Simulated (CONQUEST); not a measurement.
Density-of-states run of Ag$_{2}$O

The run: density-of-states run of Ag$_{2}$O (C2/m, 6 atoms in the cell). Method and program: Kohn-Sham DFT of a periodic cell, PBEsol, PseudoDojo NC PBEsol, no spin polarisation (CONQUEST 1.3).

The structure derives from a Materials Project entry.

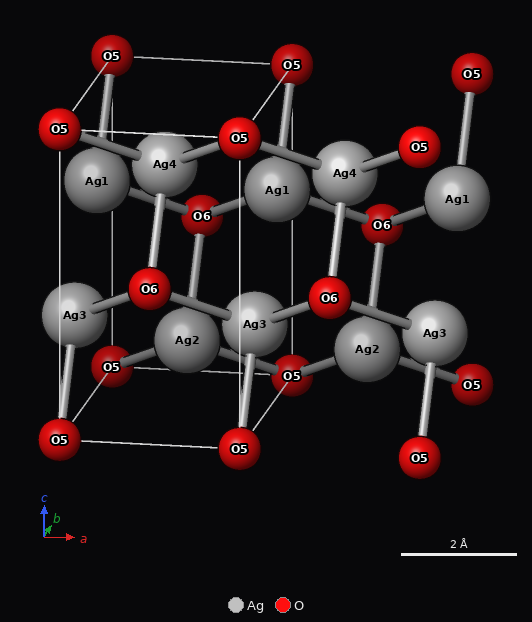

The structure (ball-and-stick view of the cell of the calculation, repeated 2 × 1 × 1, seen slightly off an axis; atoms are numbered from 1 in the order of the input).

**Input file**
```
IO.Title Ag2O
IO.Coordinates coords.dat
IO.FractionalAtomicCoords T
IO.Iprint 2
IO.Iprint_init 1
General.NumberOfSpecies 2
General.PseudopotentialType hamann
General.DistanceUnits A
AtomMove.TypeOfRun static
AtomMove.FullStress T
Grid.GridCutoff 150
DM.SolutionMethod diagon
Diag.MPMesh T
Diag.GammaCentred T
Diag.MPMeshX 8
Diag.MPMeshY 6
Diag.MPMeshZ 5
Diag.kT 0.00011025
minE.SCTolerance 1e-6
SC.MaxIters 100
IO.AtomChargeOutput T
SC.AbsResidual T
SC.LateStageReset 10
SC.WaveDependentMetric T
IO.writeDOS T
IO.write_proj_DOS T
IO.DumpChargeDensity T
IO.DumpTotPot T
%block ChemicalSpeciesLabel
1 107.870 Ag
2 16.000 O
%endblock
```

Command:
```bash
Conquest, then PostProcessCQ with the Process lines added to Conquest_input
```

**Log**
```
Simulation cell dimensions:     3.2083 A  x     4.9396 A  x     5.6371 A

      Atomic coordinates (A )
         Atom         X         Y         Z  Species
            1    0.0000    6.6519    7.1017        1
            2    3.0314    6.6519    1.7754        1
            3    0.0000    2.6825    3.5509        1
            4    3.0314    2.6825    8.8771        1
            5    0.0000    0.0000    0.0000        2
            6    3.0314    0.0000    5.3263        2

         Monkhorst-Pack mesh:   8 x   6 x   5 gamma-centred
        This calculation includes non-local pseudopotentials,
         with a maximum core radius of      7.24651550

    Job title: Ag2O
    Job to be run: static calculation

    Ground state search:
      Support functions represented with PAO basis
      1:1 PAO to SF mapping
      Non-spin-polarised electrons
      Solving for the K matrix using diagonalisation
      Using Fermi-Dirac smearing

    Integration grid size:     36 x   60 x   60

    Integration grid spacing:  0.089 A  x 0.082 A  x 0.094 A

    Number of species:  2
    --------------------------------------------------------
    |   #  mass (au)  Charge (e)  SF Rad (A )  NSF  Label  |
    --------------------------------------------------------
    |   1    107.870      19.000        3.946   19  Ag     |
    |   2     16.000       6.000        2.725   13  O      |
    --------------------------------------------------------
          SCF tolerance:                 0.00000100
          SCF iterations:               100

    LibXC version:  6. 2. 2
    Using the GGA functional Perdew, Burke & Ernzerhof SOL
    Using the GGA functional Perdew, Burke & Ernzerhof SOL

           radial cut-off to be used is taken to be max PAO cut-off radius for this species:    7.246516

           greatest ang. mom. for making density from PAOs:  2

           radial cut-off to be used is taken to be max PAO cut-off radius for this species:    4.856058

           greatest ang. mom. for making density from PAOs:  2
    Minimum blocs/proc is     2025. Maximum blocs/proc is     2025
    set_atom_dens: In set_atomic_density, electrons :      88.000000000000
 matrix_size & matrix_size_padH =          102         102

    Screened ion int: energy:    -540.875293232185 Ha

    new_SC_potl: Starting.  Tolerance:  0.10000E-05

    PulayMixSC: Starting Pulay mixing, A_up =  0.500 A_dn =  0.500
    PulayMixSC: Spin non-polarised calculation.
    PulayMixSC: with wave dependent metric, q1 =  0.100
          Harris-Foulkes Energy            :      -652.500519912833738 Ha
          GroundState Energy (E-(1/2)TS)   :      -652.500522438096368 Ha
          Free Energy (E-TS)               :      -652.500524963358998 Ha
          DFT Total Energy                 :      -651.873964766472227 Ha
          Total number of electrons        :        88.000000000001521
    PulayMixSC: Pulay iteration     1 residual:              0.51377E+01
          Harris-Foulkes Energy            :      -652.584473038845772 Ha
          GroundState Energy (E-(1/2)TS)   :      -652.584474771256737 Ha
          Free Energy (E-TS)               :      -652.584476503667702 Ha
          DFT Total Energy                 :      -651.252189366387256 Ha
          Total number of electrons        :        88.000020833174176
    PulayMixSC: Pulay iteration     2 residual:              0.61498E-01
          Harris-Foulkes Energy            :      -652.348837288902359 Ha
          GroundState Energy (E-(1/2)TS)   :      -652.348839404781529 Ha
          Free Energy (E-TS)               :      -652.348841520660699 Ha
          DFT Total Energy                 :      -652.333238462812005 Ha
          Total number of electrons        :        88.000027146128275
    PulayMixSC: Pulay iteration     3 residual:              0.13484E-01
          Harris-Foulkes Energy            :      -652.344525235031483 Ha
          GroundState Energy (E-(1/2)TS)   :      -652.344526861939471 Ha
          Free Energy (E-TS)               :      -652.344528488847345 Ha
          DFT Total Energy                 :      -652.341236442409581 Ha
          Total number of electrons        :        88.000031826286374
    PulayMixSC: Pulay iteration     4 residual:              0.59436E-02
          Harris-Foulkes Energy            :      -652.343904653688696 Ha
          GroundState Energy (E-(1/2)TS)   :      -652.343908734236379 Ha
          Free Energy (E-TS)               :      -652.343912814784176 Ha
          DFT Total Energy                 :      -652.342660101717570 Ha
          Total number of electrons        :        88.000038777589111
    PulayMixSC: Pulay iteration     5 residual:              0.24268E-02
          Harris-Foulkes Energy            :      -652.343584125959865 Ha
          GroundState Energy (E-(1/2)TS)   :      -652.343585717589804 Ha
          Free Energy (E-TS)               :      -652.343587309219743 Ha
          DFT Total Energy                 :      -652.343568494250576 Ha
          Total number of electrons        :        88.000038801150865
    PulayMixSC: Pulay iteration     6 residual:              0.44455E-03
          Harris-Foulkes Energy            :      -652.343577041593221 Ha
          GroundState Energy (E-(1/2)TS)   :      -652.343578487506647 Ha
          Free Energy (E-TS)               :      -652.343579933420187 Ha
          DFT Total Energy                 :      -652.343576377721320 Ha
          Total number of electrons        :        88.000039298187090
    PulayMixSC: Pulay iteration     7 residual:              0.77967E-04
          Harris-Foulkes Energy            :      -652.343576869983735 Ha
          GroundState Energy (E-(1/2)TS)   :      -652.343578316166145 Ha
          Free Energy (E-TS)               :      -652.343579762348554 Ha
          DFT Total Energy                 :      -652.343576842515631 Ha
          Total number of electrons        :        88.000040938474925
    PulayMixSC: Pulay iteration     8 residual:              0.22006E-04
          Harris-Foulkes Energy            :      -652.343576164502906 Ha
          GroundState Energy (E-(1/2)TS)   :      -652.343577607407610 Ha
          Free Energy (E-TS)               :      -652.343579050312314 Ha
          DFT Total Energy                 :      -652.343576161156079 Ha
          Total number of electrons        :        88.000041700585328
    PulayMixSC: Pulay iteration     9 residual:              0.46832E-05
          Harris-Foulkes Energy            :      -652.343576927269396 Ha
          GroundState Energy (E-(1/2)TS)   :      -652.343578370892828 Ha
          Free Energy (E-TS)               :      -652.343579814516261 Ha
          DFT Total Energy                 :      -652.343576926581591 Ha
          Total number of electrons        :        88.000039982283582
    PulayMixSC: Pulay iteration    10 residual:              0.20491E-05
          Harris-Foulkes Energy            :      -652.343576753199500 Ha
          GroundState Energy (E-(1/2)TS)   :      -652.343578196701856 Ha
          Free Energy (E-TS)               :      -652.343579640204212 Ha
          DFT Total Energy                 :      -652.343576753183470 Ha
          Total number of electrons        :        88.000040844640452
    PulayMixSC: Pulay iteration    11 residual:              0.69859E-06
    PulayMixSC: Reached SCF tolerance of  0.69859E-06 after     11 iterations
      | Number of electrons      =        88.000041
      |* band energy as 2Tr[K.H] =      -101.403912112288552 Ha
      |  screened ion-ion energy =      -540.875293232185186 Ha
      |  Ha correction           =         3.652374455911569 Ha
      |  XC correction           =       -13.716745030828390 Ha
      | GS Energy as E-(1/2)TS   =      -652.343578196701856 Ha
      | Free Energy as E-TS      =      -652.343579640204212 Ha
      |* Harris-Foulkes energy   =      -652.343576753199500 Ha
      |* DFT total energy        =      -652.343576753183470 Ha
      |  estimated accuracy      =        -0.000000000016030 Ha
    get_E_and_F: Change in energy during last step of electronic optimisation:  0.17407E-06

    BIBLIOGRAPHY: Please consider citing the following references in the conquest.bib file

    CONQUEST:         Bowler2002pt, Miyazaki2004, Nakata2020
    Basis:            Bowler2019
    DM:               Bowler:2006xr
    Pseudopotentials: Hamann2013, Bowler2019
    XC references from LibXC:
```

**File coords.dat**
```
    3.2083240000     0.0000000000     0.0000000000
    0.0000000000     4.9395700000     0.0000000000
    0.0000000000     0.0000000000     5.6370990000
6
  0.0000000000   0.7126210000   0.6666666670 1 T T T
  0.5000000000   0.7126210000   0.1666666670 1 T T T
  0.0000000000   0.2873790000   0.3333333330 1 T T T
  0.5000000000   0.2873790000   0.8333333330 1 T T T
  0.0000000000   0.0000000000   0.0000000000 2 T T T
  0.5000000000   0.0000000000   0.5000000000 2 T T T
```

**File PostProcessCQ.log**
```
CONQUEST charge density conversion and STM image simulation

D. R. Bowler (UCL) and A. Nakata (NIMS)

  Creating projected density of states (pDOS); also generating DOS

  Calculating density of states (DOS)
    Reading k-points from eigenvalues file, not setting from input file
    Fermi level:     -0.20625 Ha   (=    -5.612 eV)
  Reading bands between   -0.100E+13Ha and    0.100E+13Ha
  Bands     1 to   102 were written out by CONQUEST
  DOS lower limit set by user:     -1.00630 Ha
  DOS upper limit set by user:      0.29370 Ha
  Sigma set by user:     0.005000 Ha
  Dividing DOS into   301 bins of width     0.004467 Ha
 iDOS_low is    15.999999988799713
  DOS between      -1.026 Ha and Ef integrates to       56.000 electrons
  DOS between      -1.026 Ha and       0.314 Ha integrates to       78.868 electrons

  Calculating projected density of states (DOS)
    Resolving in l
    Producing pDOS for all atoms in cell
  Opening block file: hilbert_make_blk.dat
  Original run on        1 processors
  Results of integrating pDOS between      -1.026 and       0.314 Ha (electrons per atom).
       Atom       Total        l=0        l=1        l=2
          1      10.688      0.490      0.480      9.718
          2      10.688      0.490      0.480      9.718
          3      10.688      0.490      0.480      9.718
          4      10.688      0.490      0.480      9.718
          5       6.625      1.908      4.689      0.028
          6       6.625      1.908      4.689      0.028
  Integrated pDOS:      56.000 electrons
```

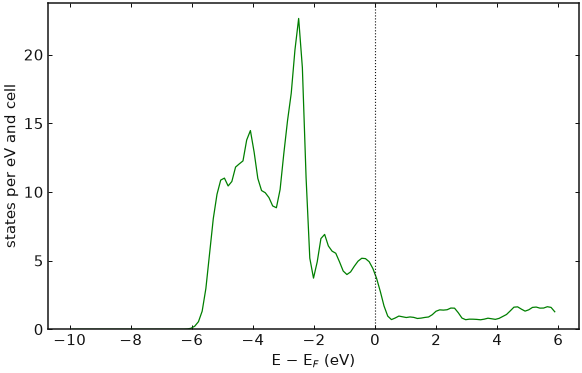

Density of states from the levels on the mesh of the run, whose fine structure reflects that mesh, with energies from the Fermi level of the run. At the top of the window the curve may fall because the computed bands end.

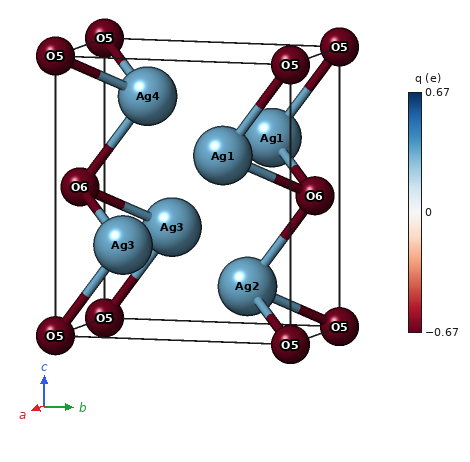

Mulliken charges, as the colour of each atom (ball-and-stick view of the cell of the calculation, seen slightly off an axis; atoms are numbered from 1 in the order of the input). By element: Ag +0.32 and O −0.64 e.

**Results in brief**

| quantity | value |
| --- | --- |
| outcome | converged |
| space group (tolerance 0.01 Å) | C2/m (12) |
| electrons treated | 88 |
| free energy | −17751.1731 eV |
| Fermi energy of the self-consistent step | −5.612 eV |
| gap on the k-point mesh | none (metallic) |
| hardware | 1 thread of Intel Xeon (Granite Rapids), 16 GiB of memory available, shared host |
| wall time | 1.9 min |
| peak memory | 0.97 GiB |

**Remarks**

Settings chosen away from the usual ones: SC.AbsResidual set to T; SC.LateStageReset set to 10; SC.WaveDependentMetric set to T. Points of doubt noted for this run: output prints bohr positions as angstrom.
